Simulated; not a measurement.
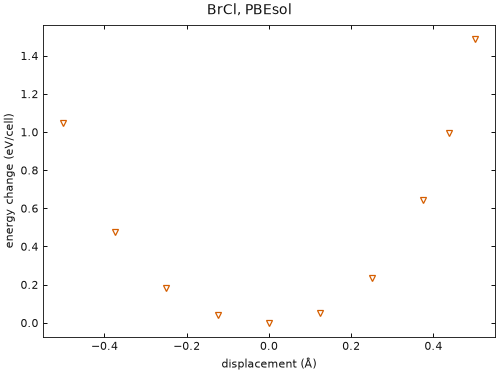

Plotted: energy change against displacement for BrCl, space group Cmc2_1 (No. 36).

The given structure:
```
CELL_PARAMETERS angstrom
4.02554 -2.51507 0.00000
4.02554 2.51507 0.00000
0.00000 0.00000 7.82112
ATOMIC_POSITIONS crystal
Br 0.99386 0.00614 0.37348
Br 0.00614 0.99386 0.87348
Cl 0.28251 0.71749 0.62652
Cl 0.71749 0.28251 0.12652
```

Method: all atoms of one element of a crystal moved along a line, all else fixed, by plane-wave density functional theory with PAW datasets, free energies less that of the undisturbed cell; scalar-relativistic. Level: PBEsol, no spin polarisation.

```
       setting                                        value
   wave cutoff                                       420 eV
        k mesh                                        6×6×4
   occupations                                     Gaussian
smearing width                                      0.05 eV
       k shift                       (0, 0, 0) (mesh steps)
         start                                     as given
 moved element                                           Cl
     direction  (0, 0.5842, 0.8116) (Cartesian unit vector)
```

Does the undistorted structure sit at the bottom of the curve?

Yes: the energy rises on both sides of the starting structure, which is therefore a minimum along this path.

What does the calculation give for the harmonic force constant k (E = k x²/2 near the start)?

5.76 eV/Å².

Caveats: reference crystal is not relaxed.

Run times: 10 of the runs behind this (PBEsol single point; inputs of 4 atoms) took 2.9 to 4 s of wall time each (median 3.8 s), on one thread (processor not recorded). The program was a development build.
